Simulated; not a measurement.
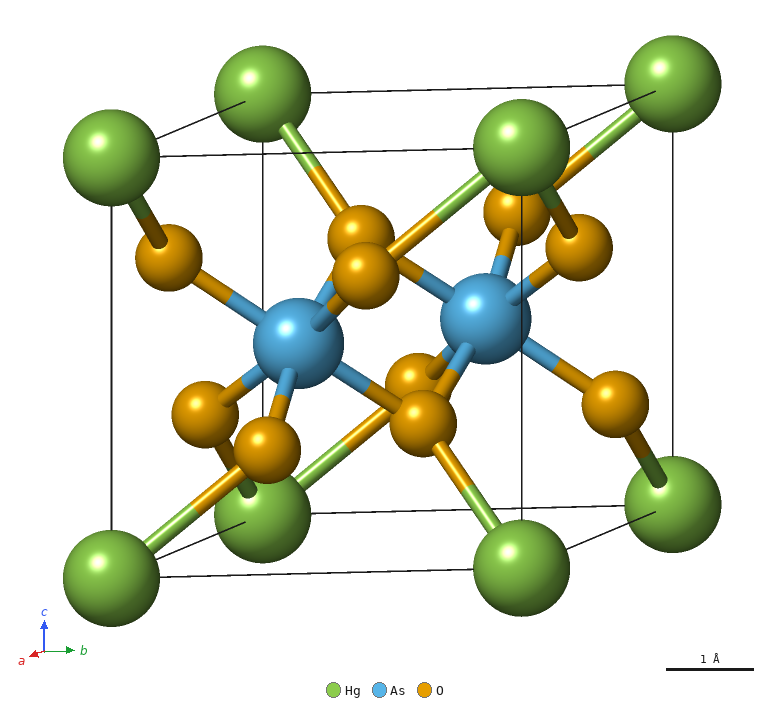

View slightly off an axis, drawn as a ball-and-stick model. The wireframe shows the simulation cell.

```yaml
crystal:
  lattice:
    - [4.81135, 0.00000, 0.00000]
    - [-2.40567, 4.16675, 0.00000]
    - [0.00000, 0.00000, 4.94537]
  atoms:
    - { symbol: Hg, position: [0.00000, 0.00000, 0.00000] }
    - { symbol: As, position: [0.33330, 0.66670, 0.50000] }
    - { symbol: As, position: [0.66670, 0.33330, 0.50000] }
    - { symbol: O, position: [0.38000, 0.00000, 0.29550] }
    - { symbol: O, position: [0.00000, 0.38000, 0.29550] }
    - { symbol: O, position: [0.62000, 0.62000, 0.29550] }
    - { symbol: O, position: [0.00000, 0.62000, 0.70450] }
    - { symbol: O, position: [0.62000, 0.00000, 0.70450] }
    - { symbol: O, position: [0.38000, 0.38000, 0.70450] }
```

Run with DFT, PAW plane waves, PBE and these settings: cutoff 420 eV, k-mesh 6×6×5, Fermi-Dirac smearing of 0.1 eV, no spin polarisation. The pressure of the cell is 17 GPa.

Question: What are the atomic charges by Bader's partition?

Answer: Hg +1.22 e; As +2.82 e; O -1.14 e.

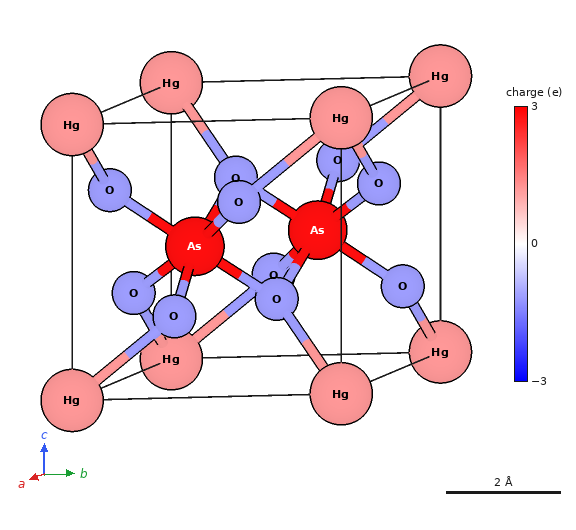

The atoms coloured by those charges.

The geometry is that of a measured structure from the Crystallography Open Database, scaled to 97.6 % of the listed volume, without relaxation. The program was used for an electronic-structure calculation on it.

At this level of theory the cell isn't at rest (compressed, at 17 GPa and force components up to 0.9 eV/Å), so its distances can differ from those at equilibrium, the more so the softer the solid.

Timing: the run behind this (9 atoms in its input) took 74 s of wall time on one thread (processor not recorded). The program was a development build.
